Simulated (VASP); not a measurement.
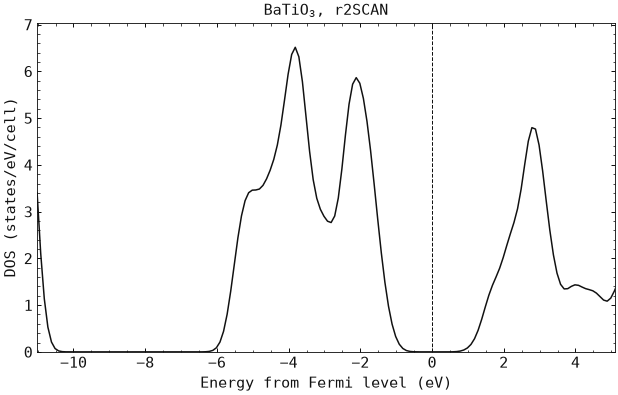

Density of states. Energies are counted from the Fermi level, put mid-gap where there is a gap. The DOS curve is built from the levels of the k mesh with Gaussians 0.55 eV wide, which also blur the band edges; ripples of that width can come from the mesh.

System: BaTiO₃, space group P4mm (No. 99), 5 atoms in the cell.

```
Ba Ti O
1.0
     3.96714    0.00000    0.00000
     0.00000    3.96714    0.00000
     0.00000    0.00000    4.06567
Ba Ti O
1 1 3
Cartesian
  3.9671 0.0000 4.0600
  1.9836 1.9836 1.9594
  1.9836 1.9836 0.1183
  1.9836 0.0000 2.1007
  3.9671 1.9836 2.1007
```

Level of theory: r2SCAN, VASP PAW PBE potentials, release 64 (Ba_sv, Ti_sv, O), no spin polarisation, no spin-orbit coupling, 8×8×8 k mesh, 520 eV cutoff, Gaussian smearing of 0.03 eV; code VASP 6.6.1.

### Metal or insulator, going by the density of states?

There is a gap; over the k points computed it is 2.21 eV (indirect; the smallest direct gap on the k mesh is 2.65 eV).

The PAW data sets were made with another functional. LDA, GGA and most meta-GGA functionals understate gaps. The cell is at 3 GPa in this functional. The cell was derived from a database entry in an earlier step, so it needn't be the measured one.

Timing: the r2SCAN band structure behind this (5 atoms in its input) took 5.6 min on 2 MPI ranks of AMD EPYC 9R45 (Zen 5). Launch command: `mpirun -np 2 vasp_std > vasp.out`. The host was shared, so the time is rough.
